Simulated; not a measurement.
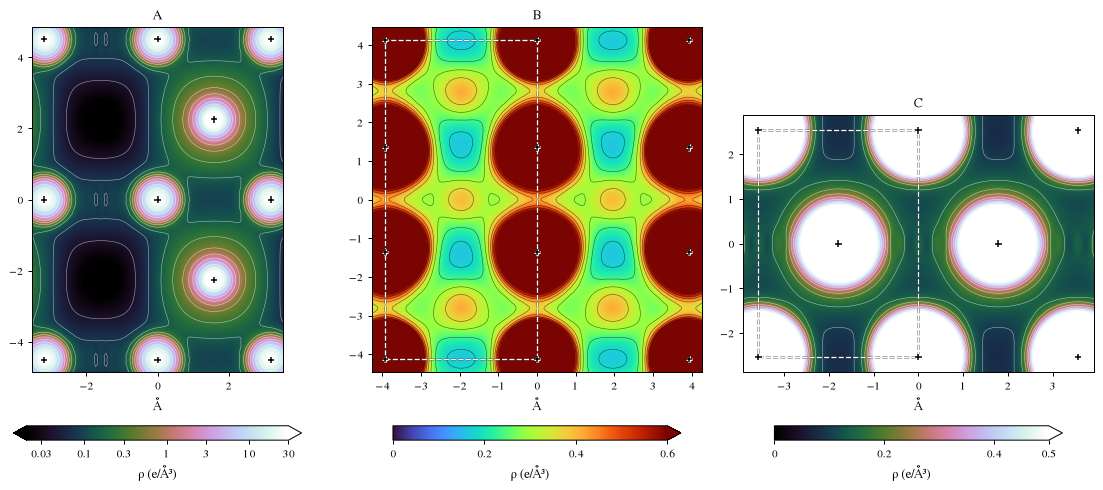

The valence charge density (pseudo) of 3 systems, each on a plane through atoms (crosses mark nuclei in the plane).

Level of theory: DFT r2SCAN, scalar-relativistic, plane waves, PAW.

System 1: MoPt2, the (100) plane of the conventional cell. Space group Immm; started from the MoPt2 prototype; computed pressure about 7 GPa in this cell; computed without spin polarisation.

System 2: Mg2Ge, the (110) plane of the conventional cell. Space group Fm-3m; started from the Mg2Ge prototype.

```
Mg Ge
1.0
     6.37800    0.00000    0.00000
     0.00000    6.37800    0.00000
     0.00000    0.00000    6.37800
Mg Ge
8 4
Cartesian
  1.5945 1.5945 1.5945
  4.7835 4.7835 1.5945
  4.7835 1.5945 4.7835
  1.5945 4.7835 4.7835
  4.7835 1.5945 1.5945
  1.5945 4.7835 1.5945
  1.5945 1.5945 4.7835
  4.7835 4.7835 4.7835
  0.0000 0.0000 0.0000
  3.1890 3.1890 0.0000
  3.1890 0.0000 3.1890
  0.0000 3.1890 3.1890
```

System 3: YZn, the (011) plane of the conventional cell. Space group Pm-3m; started from the CsCl prototype; computed without spin polarisation.

```
Y Zn
1.0
     3.57700    0.00000    0.00000
     0.00000    3.57700    0.00000
     0.00000    0.00000    3.57700
Y Zn
1 1
Direct
  0.00000 0.00000 0.00000
  0.50000 0.50000 0.50000
```

**Match each panel to its system.**

Panel A is system 2, Mg2Ge: the plane holds Mg and Ge. Mg–Ge (2.76 Å): ρ at the midpoint is about 0.23 e/Å³. Panel B is system 1, MoPt2: the plane holds Mo and Pt. Pt–Pt (2.70 Å): ρ at the midpoint is about 0.42 e/Å³. Panel C is system 3, YZn: the plane holds Y and Zn. Y–Zn (3.10 Å): the density is about 0.14 e/Å³ at the midpoint.

Timing: 3 timed runs behind this (r2SCAN single point; inputs of 2 to 3 atoms) took 5.4 s to 1.7 min of wall time each, on 4 threads of Arm Neoverse V1. Launch command: `dft run input.yaml --threads 4 --pin off --max-ram 9216MiB --backend cpu --events-out ev --progress --plain --runs-dir out`. The hosts were shared, so the times are rough. The program was a development build.
